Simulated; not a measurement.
A series of calculations on HfC

**1. A change**

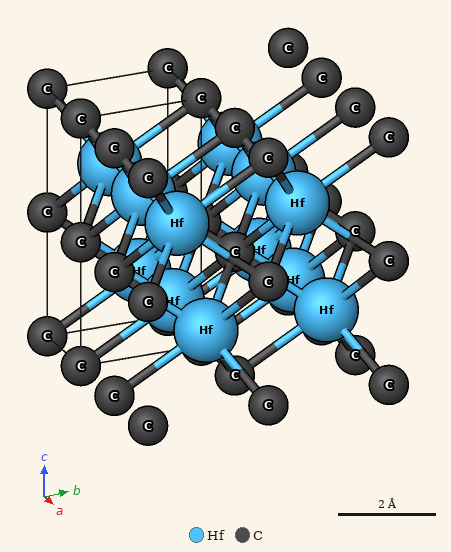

Reference structure: a symmetric starting cell of HfC. A ball-and-stick model of the cell of the calculation, repeated 3 × 2 × 1 with one cell outlined, seen slightly off an axis.

The calculation used DFT PBEsol, scalar-relativistic, plane waves, PAW. (plane-wave cutoff 420 eV; k-point mesh 15 × 15 × 8; occupations gaussian; smearing width 0.1 eV; no spin polarisation)

Change: The cell is strained by −1.6 % along c and +4.4 % across it (volume +7.1 %), the atoms keeping their fractional coordinates. No relaxation follows. The starting cell wasn't computed here and needn't be at equilibrium, so pressure and forces aren't due to the change alone.

Question: Predict the response.

Answer: The pressure is −20.8 GPa (not all of it need come from the change, since the unchanged cell can be under pressure at this level too). The principal stresses (compression positive) are −11.2 GPa along c and −25.6 GPa across it. All forces vanish by symmetry. Some distances before and after: C–Hf 2.327 → 2.386 Å. The space group stays P6_3/mmc (No. 194).

Drawn alike, the variant:

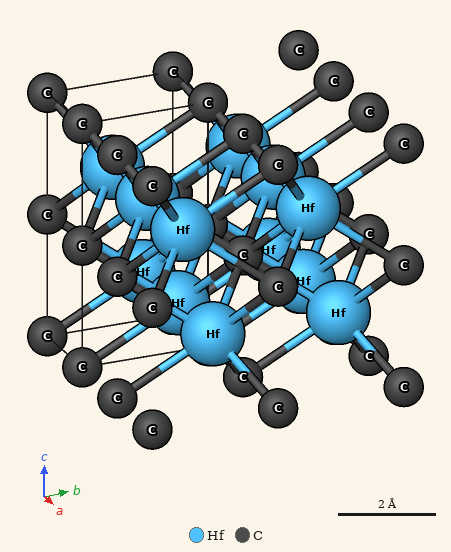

**2. A change**

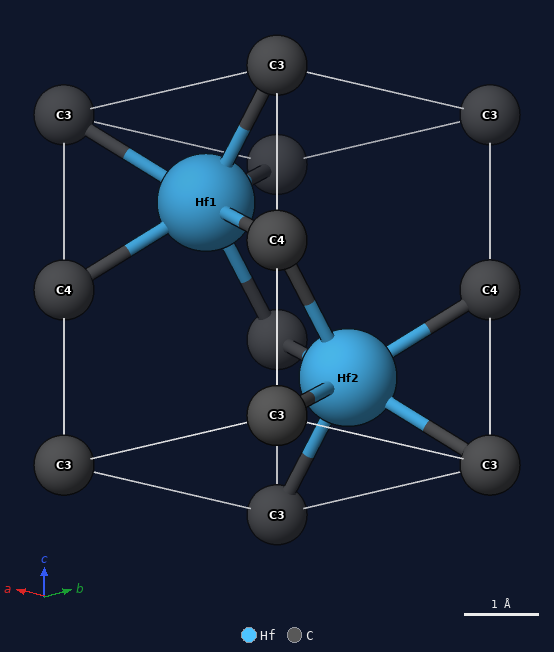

The starting point is a symmetric starting cell of HfC. A ball-and-stick model of the cell of the calculation, seen from a free direction.

Method: DFT PBEsol, scalar-relativistic, plane waves, PAW. Settings: plane-wave cutoff 420 eV; k-point mesh 15 × 15 × 8; occupations gaussian; smearing width 0.1 eV; no spin polarisation.

Now this is done to it. The cell is strained by +0.6 % along c and −0.9 % across it (volume −1.1 %), the atoms keeping their fractional coordinates. No relaxation follows. The starting cell wasn't computed here and needn't be at equilibrium, so pressure and forces aren't due to the change alone.

What does the calculation give for the changed structure?

Answer. Near-neighbour distances before and after: C–Hf 2.327 → 2.319 Å. The space group stays P6_3/mmc (No. 194). The pressure is −5.0 GPa (not all of it need come from the change, since the unchanged cell can be under pressure at this level too). The principal stresses (compression positive) are −6.4 GPa along c and −4.2 GPa across it. All forces vanish by symmetry.

**3. Distortion**

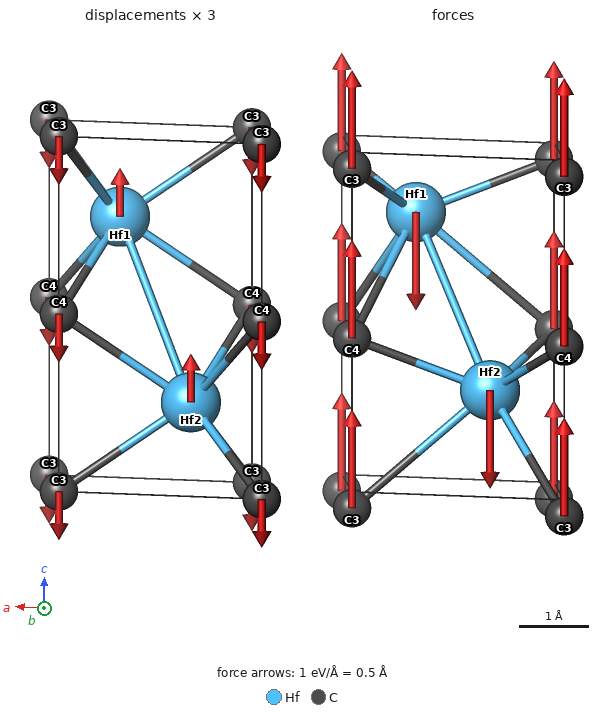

Left: a symmetric starting cell of HfC, with red arrows for the displacements applied to it (without the part that the change of the cell carries along). Right: the displaced structure with the computed forces. Besides, the cell is strained by −4.4 % along c and +4.6 % across it (volume +4.6 %). Style: ball-and-stick. Shown: the cell of the calculation, from a free direction.

Method: DFT PBEsol, scalar-relativistic, plane waves, PAW. Set-up: plane-wave cutoff 420 eV; k-point mesh 12 × 12 × 8; occupations gaussian; smearing width 0.1 eV; no spin polarisation.

> How do the forces relate to the distortion?

Atoms are displaced by 0.24 Å relative to the cell: C3 0.24 Å along −c, Hf1 0.24 Å along +c. No relaxation follows. The starting cell wasn't computed here and needn't be at equilibrium, so pressure and forces aren't due to the change alone. Some distances before and after: C–Hf 2.327 → 2.159 to 2.653 Å, Hf–Hf 3.343 → 3.497 Å, Hf–Hf 3.239 → 3.203 Å. The space group (tolerance 0.01 Å) goes from P6_3/mmc (No. 194) to P6_3mc (No. 186). The pressure is −3.0 GPa (not all of it need come from the change, since the unchanged cell can be under pressure at this level too). The principal stresses (compression positive) are 8.5 GPa along c and −8.8 GPa across it. The largest forces, 2.9 eV/Å, act on Hf1, Hf2, C3 and C4; on C3 it points along +c. The forces point straight back along the displacements (cosine −1.00).

Time and hardware: 3 timed runs behind this (PBEsol single point; inputs of 4 atoms) took 25 to 33 s of wall time each, on one thread (processor not recorded). Launch command: `dft run input.yaml --threads 1 --pin off --max-ram 1331MiB --backend cpu --events-out ev --progress --plain --runs-dir out`. The program was a development build.
